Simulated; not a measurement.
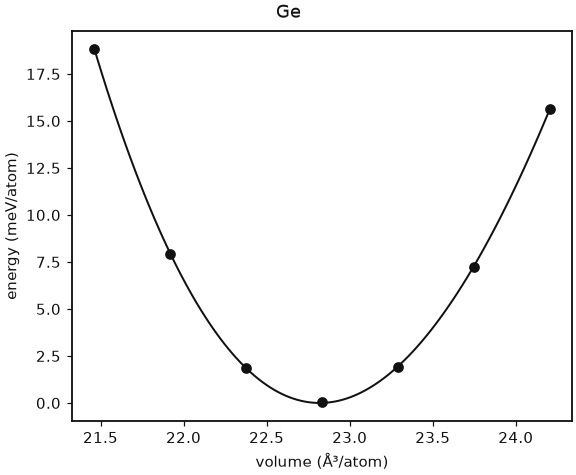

Plotted: energy against volume for Ge, space group P6_3/mmc (No. 194).

Structure:
```yaml
crystal:
  lattice:
    - [3.99759, 0.00000, 0.00000]
    - [-1.99879, 3.46201, 0.00000]
    - [0.00000, 0.00000, 6.59938]
  atoms:
    - { symbol: Ge, position: [0.33333, 0.66667, 0.93710] }
    - { symbol: Ge, position: [0.66667, 0.33333, 0.43710] }
    - { symbol: Ge, position: [0.33333, 0.66667, 0.56290] }
    - { symbol: Ge, position: [0.66667, 0.33333, 0.06290] }
```

Method: all-electron LAPW DFT, no spin polarisation; energies at scaled volumes of the given cell, shape and fractions fixed, counted from the fit's minimum, third-order Birch-Murnaghan fit. Level: PBEsol.

| setting | value |
| --- | --- |
| k mesh | 8×8×4 |
| occupations | Fermi–Dirac |
| smearing width | 0.05 eV |
| potentials | all electron LAPW, scalar relativistic |
| program settings | basis error eV/atom 0.001 |

From this curve and the settings, what does the calculation give for the pressure at the same points?

The pressure falls from 4.75 GPa at volume 21.46 Å³/atom to −3.43 GPa at 24.20 Å³/atom, and changes sign near 22.82 Å³/atom.

| volume (Å³/atom) | pressure (GPa) |
| --- | --- |
| 21.46 | 4.75 |
| 21.92 | 2.94 |
| 22.38 | 1.35 |
| 22.83 | −0.03 |
| 23.29 | −1.28 |
| 23.75 | −2.42 |
| 24.20 | −3.43 |

Note: the atomic fractions, and in a volume scan the shape, are frozen while scaling, which makes layered, chain and framework solids too stiff.

Time and hardware: a run of the PBEsol equation of state behind this (4 atoms in its input) took 2.2 min of wall time on 2 threads of Arm Neoverse V2. The host was shared with other jobs. The program was a development build.
